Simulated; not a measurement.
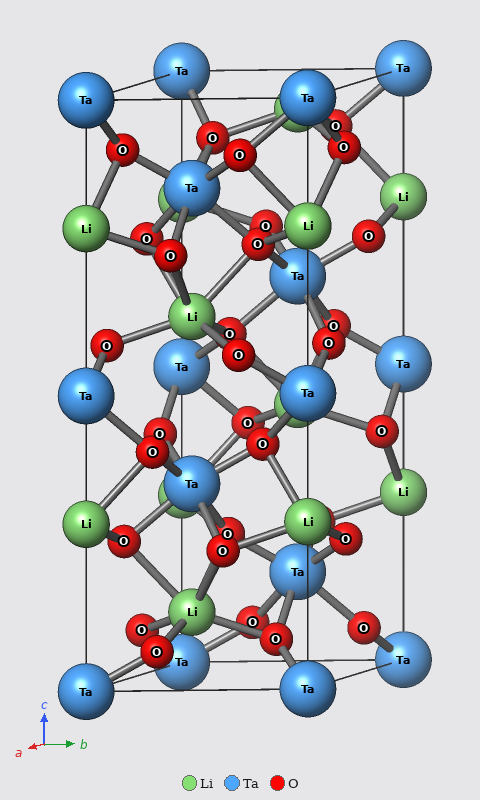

A ball-and-stick picture of a crystal structure, seen from a general direction. The wireframe shows the conventional unit cell.

Summary of the structure:

The structure is one of LiTaO$_{3}$. It is rhombohedral (trigonal R), space group R3c (No. 161). One cell contains 6 Li, 6 Ta, 18 O, 30 atoms in all. Li bonds to six O. Each Ta has six O in a distorted octahedral arrangement. O bonds to two Li and two Ta. The bonds build a three-dimensional framework.

The cell started as a structure listed in the Materials Project. The cell was then strained or its atoms displaced on purpose. It was run through an electronic-structure code as a DFT input.

Cost: the PBE single point behind this (10 atoms in its input) took 5.6 s of wall time on 2 threads of AMD EPYC 7R13 (Zen 3), with a peak memory of 0.63 GiB. The host was shared, so the time is rough. The program was a development build.
